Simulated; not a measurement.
Geometry relaxation of Ta2N (part 1 of 2)

The run: geometry relaxation of Ta2N (9 atoms in the cell). Method and program: DFT LDA, scalar-relativistic, plane waves, PAW, no spin polarisation.

The structure derives from a Materials Project entry. It belongs to a series of runs on one base structure; here: cell and atoms relaxed tightly for response. Figures and captions count atoms from 1; the log counts them from 0 in places.

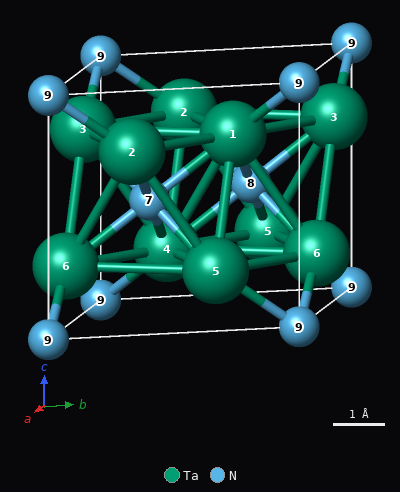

**Figure 1.** The input geometry (ball-and-stick view of the cell of the calculation, seen slightly off an axis; atoms are numbered from 1 in the order of the input). An atom can appear more than once, as a periodic image. Near neighbours in the periodic cell (some may lie outside the picture): Ta has 3 N at 2.12 to 2.14 Å and 12 Ta at 2.98 to 3.02 Å; N has 6 Ta at 2.12 to 2.14 Å.

Key numbers:

| quantity | value |
| --- | --- |
| outcome | converged |
| space group (tolerance 0.01 Å) | P-31m (162) |
| electrons treated | 93 |
| free energy | −59227.2443 eV |
| Fermi energy | 20.280 eV |
| gap on the k-point mesh | none (metallic) |
| pressure | 0.00 GPa |
| final volume | 115.69 Å³ |
| largest force (length of the vector) at the end | 0.001 eV/Å |
| final cell | a = 5.229 Å, b = 5.229 Å, c = 4.886 Å, α = 90.00°, β = 90.00°, γ = 120.00° |
| hardware | 2 threads of Intel Xeon (Sapphire Rapids), 192 GiB of memory available, shared host |
| wall time | 2 min (CPU time 3.8 min) |
| peak memory | 0.86 GiB |

Remarks:

Results are sensitive to the k-point mesh. Spin–orbit coupling is left out, which matters for Ta. The cell holds an odd number of electrons but the run has no spin polarisation.

Input file:
```yaml
crystal:
  lattice:
    - [5.2286385705, 0.0, 0.0]
    - [-2.6143192852, 4.5281338293, 0.0]
    - [0.0, 0.0, 4.8837120477]
  atoms:
    - { symbol: Ta, position: [0.6667781643, 0.6667781643, 0.7527187115] }
    - { symbol: Ta, position: [0.0, 0.3332218357, 0.7527187115] }
    - { symbol: Ta, position: [0.3332218357, 0.0, 0.7527187115] }
    - { symbol: Ta, position: [0.3332218357, 0.3332218357, 0.2472812885] }
    - { symbol: Ta, position: [0.0, 0.6667781643, 0.2472812885] }
    - { symbol: Ta, position: [0.6667781643, 0.0, 0.2472812885] }
    - { symbol: "N", position: [0.6666666667, 0.3333333333, 0.5] }
    - { symbol: "N", position: [0.3333333333, 0.6666666667, 0.5] }
    - { symbol: "N", position: [0.0, 0.0, 0.0] }
basis:
  ecutwfc: 420
kpoints:
  mp_grid: { grid: [12, 12, 8] }
hamiltonian:
  xc: lda
scf:
  occupations: { method: fermi_dirac, width: 0.15 }
output:
  forces: true
  stress: true
  eigenvalues: true
relax:
  adjacent_minimum: "off"
  f_tol: 0.001
  max_steps: 60
  cell: { stress_tol: 0.01 }
```

Launched with:
```bash
dft run input.yaml --threads 2 --pin off --max-ram 6144MiB --backend cpu --events-out ev --progress --plain --runs-dir out
```

Output:
```
band count auto-derived: 57 (N_el = 93.0; filled up to band 47; 56 by the electrons, moments and atoms)
Engine: dft, x86_64-unknown-linux-gnu
Pseudopotentials: kind: paw
Pseudopotential: Ta, paw, valence charge 13, recommended cutoff 420 eV (normal), Ta.paw
Pseudopotential: N, paw, valence charge 5, recommended cutoff 420 eV (normal), N.paw
Functional definition: SPW92
  exchange = slater_x
  correlation = pw_c
Crystal: 9 atoms, lattice volume = 115.627 Å³
Basis set: ecut = 420 eV, 2255 PW (Γ)
Bands: 57, of which v1, the nominal top of the filled ones, is band 47 counted from 1 (46 counted from 0)
Symmetry: 12 space group operations
Space group: P-31m (ITA 162), of the structure as read, at distance tolerance 4.9e-5 Å
k-points: 131 of 1152
Non-local potential: Ta, projectors of the file, l = 0: 3, l = 1: 2, l = 2: 2, l = 3: 1
Non-local potential: N, projectors of the file, l = 0: 2, l = 1: 2, l = 2: 1
PAW form: soft (Blöchl's): semilocal exchange-correlation on the pseudo side does not see the compensation charge
PAW frozen core: Ta, regenerated for the run's functional, and the local potential with it (the file was generated under x = pbe(κ = 0.804, μ = 0.2195149727645171), c = pbe(β = 0.06672455060314922))
PAW frozen core: N, regenerated for the run's functional, and the local potential with it (the file was generated under x = pbe(κ = 0.804, μ = 0.2195149727645171), c = pbe(β = 0.06672455060314922))
PAW one-centre angular grid: Ta, 590 points (default); XC on 64 Gauss nodes
PAW one-centre angular grid: N, 110 points (default); XC on 64 Gauss nodes
Initial density: superposition of atomic densities (neutral atoms: chi_scale 0, normalization atom), corrected by the library's trained network
Initial wavefunctions: pseudopotential atomic-orbital guess
Functional: x = slater, c = lda
SCF iter   1: F=—  HF=-59227.271404 eV  |F-HF|=—  |Δ(HF+E_count)|=         —  Δρ=9.68e-3  dr2=1.03e-1  ethr=1.77e-3  ⟨swp⟩=5.9  Hψ=28830  notcnv=0
preconditioner: auto → Kerker (q_TF=auto, 2.631 Å⁻¹)  [metal: Δε(μ)=0.009 eV  Ē_g=8.197 eV  σ=0.150 eV  W_gap=0.02  n_scr=28 (ndim 8)  ℏωp=23.2 eV  f_vac=0.000  D(μ)=3.22/eV (n_scr^D=20)]
SCF iter   2: F=—  HF=-59227.252092 eV  |F-HF|=—  |Δ(HF+E_count)|=   1.93e-2  Δρ=5.07e-3  dr2=2.95e-2  ethr=1.11e-4  ⟨swp⟩=2.1  Hψ=10289  notcnv=0
SCF iter   3: F=—  HF=-59227.245790 eV  |F-HF|=—  |Δ(HF+E_count)|=   6.30e-3  Δρ=2.01e-3  dr2=5.78e-3  ethr=3.17e-5  ⟨swp⟩=2.0  Hψ=8680  notcnv=0
SCF iter   4: F=—  HF=-59227.244174 eV  |F-HF|=—  |Δ(HF+E_count)|=   1.62e-3  Δρ=3.79e-4  dr2=2.16e-4  ethr=6.22e-6  ⟨swp⟩=2.0  Hψ=10330  notcnv=0
SCF iter   5: F=—  HF=-59227.244123 eV  |F-HF|=—  |Δ(HF+E_count)|=   5.02e-5  Δρ=1.19e-4  dr2=1.41e-5  ethr=2.32e-7  ⟨swp⟩=2.0  Hψ=10452  notcnv=0
SCF iter   6: F=—  HF=-59227.244121 eV  |F-HF|=—  |Δ(HF+E_count)|=   2.84e-6  Δρ=3.56e-5  dr2=1.33e-6  ethr=1.51e-8  ⟨swp⟩=2.0  Hψ=10617  notcnv=0
SCF iter   7: F=-59227.244120 eV  HF=-59227.244120 eV  |F-HF|=3.35e-8  |Δ(HF+E_count)|=   3.43e-7  Δρ=7.15e-6  dr2=6.36e-8  ethr=1.08e-10  ⟨swp⟩=5.8  Hψ=33599  notcnv=0
SCF 1 converged in 7 iterations: F = -59227.244120 eV  dr2 = 6.36e-8
  greatest PAW one-centre occupation: 1.000 electrons in one spin orbital (limit 2), on the Ta atom at site 5 (counted from 0), in its partial waves of l = 0
relax step   1: F+E_penalty+E_count = -59227.24412025 eV  Δ(F+E_penalty+E_count) = +0.000e0 eV  max|allowed force component| = 2.332e-2 eV/Å  Δτ_max = 0.0000 Å  P = +0.169 GPa  Ω = 115.627 Å³  (7 SCF iters, dr2 threshold 1.00e-7 eV, accepted)
Crystal: 9 atoms, lattice volume = 115.807 Å³
Initial density: handed on by an earlier stage of this run
Initial wavefunctions: those handed on with the density
iter 1 solved again at ethr=2.24e-6 eV; its pass at ethr=3.10e-3 eV (dr2=2.08e-3 eV) is discarded
SCF iter   1: F=—  HF=-59227.243767 eV  |F-HF|=—  |Δ(HF+E_count)|=         —  Δρ=7.03e-4  dr2=2.00e-3  ethr=2.24e-6  ⟨swp⟩=3.0  Hψ=33554  notcnv=0
preconditioner: auto → Kerker (q_TF=auto, 2.630 Å⁻¹)  [metal: Δε(μ)=0.009 eV  Ē_g=8.232 eV  σ=0.150 eV  W_gap=0.02  n_scr=28 (ndim 8)  ℏωp=23.1 eV  f_vac=0.000  D(μ)=3.24/eV (n_scr^D=20)]
SCF iter   2: F=—  HF=-59227.243475 eV  |F-HF|=—  |Δ(HF+E_count)|=   2.91e-4  Δρ=4.32e-4  dr2=7.88e-4  ethr=2.15e-6  ⟨swp⟩=1.1  Hψ=7487  notcnv=0
SCF iter   3: F=—  HF=-59227.243247 eV  |F-HF|=—  |Δ(HF+E_count)|=   2.29e-4  Δρ=1.20e-4  dr2=3.91e-5  ethr=8.48e-7  ⟨swp⟩=2.0  Hψ=8934  notcnv=0
SCF iter   4: F=—  HF=-59227.243240 eV  |F-HF|=—  |Δ(HF+E_count)|=   7.05e-6  Δρ=4.66e-5  dr2=5.53e-6  ethr=4.20e-8  ⟨swp⟩=2.0  Hψ=10423  notcnv=0
SCF iter   5: F=—  HF=-59227.243239 eV  |F-HF|=—  |Δ(HF+E_count)|=   7.16e-7  Δρ=2.70e-5  dr2=2.99e-6  ethr=5.94e-9  ⟨swp⟩=2.0  Hψ=11315  notcnv=0
SCF iter   6: F=—  HF=-59227.243238 eV  |F-HF|=—  |Δ(HF+E_count)|=   6.84e-7  Δρ=1.03e-5  dr2=4.12e-7  ethr=3.21e-9  ⟨swp⟩=2.0  Hψ=8854  notcnv=0
SCF iter   7: F=-59227.243238 eV  HF=-59227.243238 eV  |F-HF|=9.46e-9  |Δ(HF+E_count)|=   1.04e-7  Δρ=1.86e-6  dr2=1.16e-8  ethr=1.88e-10  ⟨swp⟩=6.1  Hψ=26244  notcnv=0
SCF 2 converged in 7 iterations: F = -59227.243238 eV  dr2 = 1.16e-8
relax step   2: F+E_penalty+E_count = -59227.24323824 eV  Δ(F+E_penalty+E_count) = +8.820e-4 eV  max|allowed force component| = 4.732e-2 eV/Å  Δτ_max = 0.0040 Å  P = -0.278 GPa  Ω = 115.807 Å³  energy of the carried Pulay correction = -3.990e-4 eV  (7 SCF iters, dr2 threshold 1.74e-7 eV, rejected (line search))
Crystal: 9 atoms, lattice volume = 115.692 Å³
iter 1 solved again at ethr=1.08e-6 eV; its pass at ethr=3.10e-3 eV (dr2=1.00e-3 eV) is discarded
SCF iter   1: F=—  HF=-59227.244378 eV  |F-HF|=—  |Δ(HF+E_count)|=         —  Δρ=4.90e-4  dr2=9.74e-4  ethr=1.08e-6  ⟨swp⟩=3.0  Hψ=33533  notcnv=0
preconditioner: auto → Kerker (q_TF=auto, 2.631 Å⁻¹)  [metal: Δε(μ)=0.016 eV  Ē_g=8.234 eV  σ=0.150 eV  W_gap=0.03  n_scr=28 (ndim 8)  ℏωp=23.2 eV  f_vac=0.000  D(μ)=3.21/eV (n_scr^D=20)]
SCF iter   2: F=—  HF=-59227.244237 eV  |F-HF|=—  |Δ(HF+E_count)|=   1.41e-4  Δρ=2.98e-4  dr2=3.77e-4  ethr=1.05e-6  ⟨swp⟩=1.1  Hψ=7478  notcnv=0
SCF iter   3: F=—  HF=-59227.244132 eV  |F-HF|=—  |Δ(HF+E_count)|=   1.06e-4  Δρ=1.18e-4  dr2=3.08e-5  ethr=4.05e-7  ⟨swp⟩=2.0  Hψ=8931  notcnv=0
SCF iter   4: F=—  HF=-59227.244124 eV  |F-HF|=—  |Δ(HF+E_count)|=   7.51e-6  Δρ=3.32e-5  dr2=2.85e-6  ethr=3.31e-8  ⟨swp⟩=2.0  Hψ=10424  notcnv=0
SCF iter   5: F=—  HF=-59227.244124 eV  |F-HF|=—  |Δ(HF+E_count)|=   3.78e-7  Δρ=1.96e-5  dr2=1.60e-6  ethr=3.06e-9  ⟨swp⟩=2.0  Hψ=11282  notcnv=0
SCF iter   6: F=—  HF=-59227.244124 eV  |F-HF|=—  |Δ(HF+E_count)|=   3.64e-7  Δρ=7.50e-6  dr2=2.24e-7  ethr=1.72e-9  ⟨swp⟩=2.0  Hψ=8852  notcnv=0
SCF iter   7: F=—  HF=-59227.244124 eV  |F-HF|=—  |Δ(HF+E_count)|=   5.60e-8  Δρ=1.83e-6  dr2=7.68e-9  ethr=2.41e-10  ⟨swp⟩=2.2  Hψ=10962  notcnv=0
SCF iter   8: F=—  HF=-59227.244124 eV  |F-HF|=—  |Δ(HF+E_count)|=   1.73e-9  Δρ=2.49e-7  dr2=5.67e-11  ethr=8.25e-12  ⟨swp⟩=2.0  Hψ=10778  notcnv=0
SCF iter   9: F=—  HF=-59227.244124 eV  |F-HF|=—  |Δ(HF+E_count)|=  7.28e-12  Δρ=6.20e-8  dr2=7.50e-12  ethr=1.00e-12  ⟨swp⟩=1.0  Hψ=7467  notcnv=0
SCF iter  10: F=-59227.244124 eV  HF=-59227.244124 eV  |F-HF|=7.28e-12  |Δ(HF+E_count)|=    0.00e0  Δρ=1.28e-8  dr2=4.95e-13  ethr=1.00e-12  ⟨swp⟩=5.4  Hψ=29506  notcnv=0
SCF 3 converged in 10 iterations: F = -59227.244124 eV  dr2 = 4.95e-13
relax step   3: F+E_penalty+E_count = -59227.24412401 eV  Δ(F+E_penalty+E_count) = -3.755e-6 eV  max|allowed force component| = 2.606e-3 eV/Å  Δτ_max = 0.0013 Å  P = +0.003 GPa  Ω = 115.692 Å³  energy of the carried Pulay correction = -1.440e-4 eV  (10 SCF iters, accepted)
Crystal: 9 atoms, lattice volume = 115.693 Å³
iter 1 solved again at ethr=6.43e-10 eV; its pass at ethr=3.10e-3 eV (dr2=5.98e-7 eV) is discarded
SCF iter   1: F=—  HF=-59227.244123 eV  |F-HF|=—  |Δ(HF+E_count)|=         —  Δρ=1.78e-5  dr2=7.20e-7  ethr=6.43e-10  ⟨swp⟩=2.1  Hψ=33214  notcnv=0
preconditioner: auto → Kerker (q_TF=auto, 2.631 Å⁻¹)  [metal: Δε(μ)=0.015 eV  Ē_g=8.235 eV  σ=0.150 eV  W_gap=0.03  n_scr=28 (ndim 8)  ℏωp=23.2 eV  f_vac=0.000  D(μ)=3.22/eV (n_scr^D=20)]
SCF iter   2: F=—  HF=-59227.244123 eV  |F-HF|=—  |Δ(HF+E_count)|=   1.13e-7  Δρ=5.82e-6  dr2=1.14e-7  ethr=6.43e-10  ⟨swp⟩=2.0  Hψ=10104  notcnv=0
SCF iter   3: F=—  HF=-59227.244123 eV  |F-HF|=—  |Δ(HF+E_count)|=   2.28e-8  Δρ=2.76e-6  dr2=3.13e-8  ethr=1.23e-10  ⟨swp⟩=2.2  Hψ=8915  notcnv=0
SCF iter   4: F=—  HF=-59227.244123 eV  |F-HF|=—  |Δ(HF+E_count)|=   9.50e-9  Δρ=6.94e-7  dr2=4.61e-10  ethr=3.37e-11  ⟨swp⟩=2.0  Hψ=9961  notcnv=0
SCF iter   5: F=-59227.244123 eV  HF=-59227.244123 eV  |F-HF|=1.09e-10  |Δ(HF+E_count)|=  1.53e-10  Δρ=3.58e-7  dr2=1.34e-10  ethr=1.00e-12  ⟨swp⟩=4.2  Hψ=23532  notcnv=0
SCF 4 converged in 5 iterations: F = -59227.244123 eV  dr2 = 1.34e-10
relax step   4: F+E_penalty+E_count = -59227.24412304 eV  Δ(F+E_penalty+E_count) = +9.690e-7 eV  max|allowed force component| = 5.418e-4 eV/Å  Δτ_max = 0.0001 Å  P = +0.000 GPa  Ω = 115.693 Å³  energy of the carried Pulay correction = -1.458e-4 eV  (5 SCF iters, dr2 threshold 4.24e-10 eV, accepted)
Initial wavefunctions: pseudopotential atomic-orbital guess (no wavefunctions were taken with the density)
iter 1 solved again at ethr=3.90e-8 eV; its pass at ethr=3.10e-3 eV (dr2=3.62e-5 eV) is discarded
SCF iter   1: F=—  HF=-59227.244268 eV  |F-HF|=—  |Δ(HF+E_count)|=         —  Δρ=9.92e-5  dr2=2.36e-7  ethr=3.90e-8  ⟨swp⟩=4.1  Hψ=51410  notcnv=0
SCF iter   2: F=—  HF=-59227.244271 eV  |F-HF|=—  |Δ(HF+E_count)|=   2.95e-6  Δρ=5.04e-5  dr2=6.10e-8  ethr=2.54e-10  ⟨swp⟩=2.0  Hψ=11535  notcnv=0
SCF iter   3: F=—  HF=-59227.244272 eV  |F-HF|=—  |Δ(HF+E_count)|=   1.28e-6  Δρ=1.52e-6  dr2=2.11e-9  ethr=6.56e-11  ⟨swp⟩=1.0  Hψ=7470  notcnv=0
SCF iter   4: F=—  HF=-59227.244272 eV  |F-HF|=—  |Δ(HF+E_count)|=  4.07e-10  Δρ=1.70e-7  dr2=2.27e-11  ethr=2.27e-12  ⟨swp⟩=2.0  Hψ=10375  notcnv=0
SCF iter   5: F=-59227.244272 eV  HF=-59227.244272 eV  |F-HF|=4.37e-11  |Δ(HF+E_count)|=    0.00e0  Δρ=3.51e-8  dr2=7.12e-13  ethr=1.00e-12  ⟨swp⟩=8.8  Hψ=33163  notcnv=0
SCF 5 converged in 5 iterations: F = -59227.244272 eV  dr2 = 7.12e-13
  greatest PAW one-centre occupation: 1.000 electrons in one spin orbital (limit 2), on the Ta atom at site 4 (counted from 0), in its partial waves of l = 0
relax step   5: F+E_penalty+E_count = -59227.24427236 eV  Δ(F+E_penalty+E_count) = -1.493e-4 eV  max|allowed force component| = 5.405e-4 eV/Å  Δτ_max = 0.0000 Å  P = +0.002 GPa  Ω = 115.693 Å³  stress off target by 3.56e-3 GPa  SCF on the basis re-selected at this cell (its energy is not comparable with the rows above)  (5 SCF iters)
```

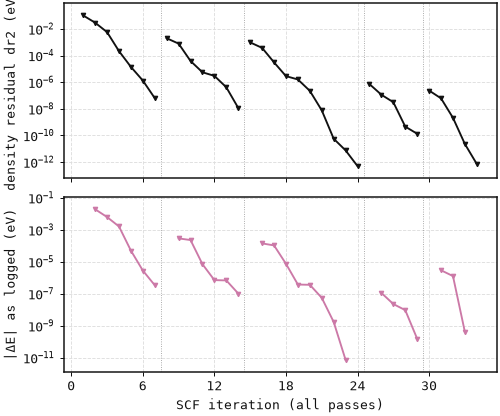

**Figure 2.** Convergence of the self-consistent field: density residual dr2 and size of the energy change against the SCF iteration. The dotted lines part the SCF passes of the relaxation: geometry steps, rejected trials and re-solves on a re-selected basis. The 5 passes take 5 to 10 iterations each, 34 in all.

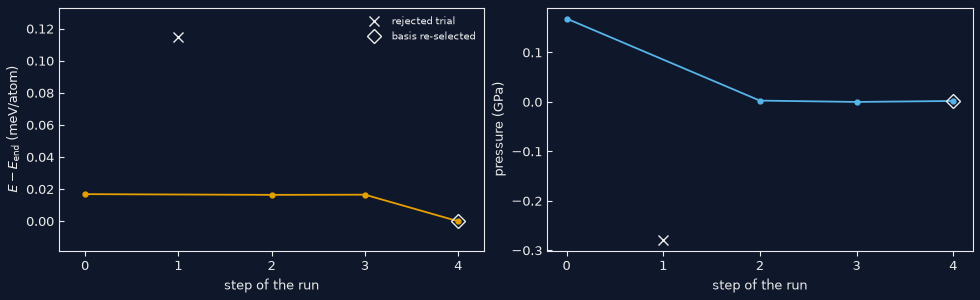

**Figure 3.** Progress of the relaxation, step by step (the first geometry is step 0 here and step 1 in the log). No atom moves by more than 0.005 Å relative to the cell. Cell: a = b stay at 5.229 Å, c 4.884 → 4.886 Å (0.0 %). Volume +0.1 %. The space group stays P-31m (No. 162). The energy falls by next to nothing (0.0 meV per atom) in 3 geometry steps. Largest force component: 0.023 eV/Å at the start, 0.00054 eV/Å at the end. The pressure goes from 0.17 to 0.00 GPa. The line search rejected the trial step at point 1 (counted from 0) and went back. A last SCF at the same geometry on a re-selected plane-wave basis shifts the energy by next to nothing (0.0 meV per atom).
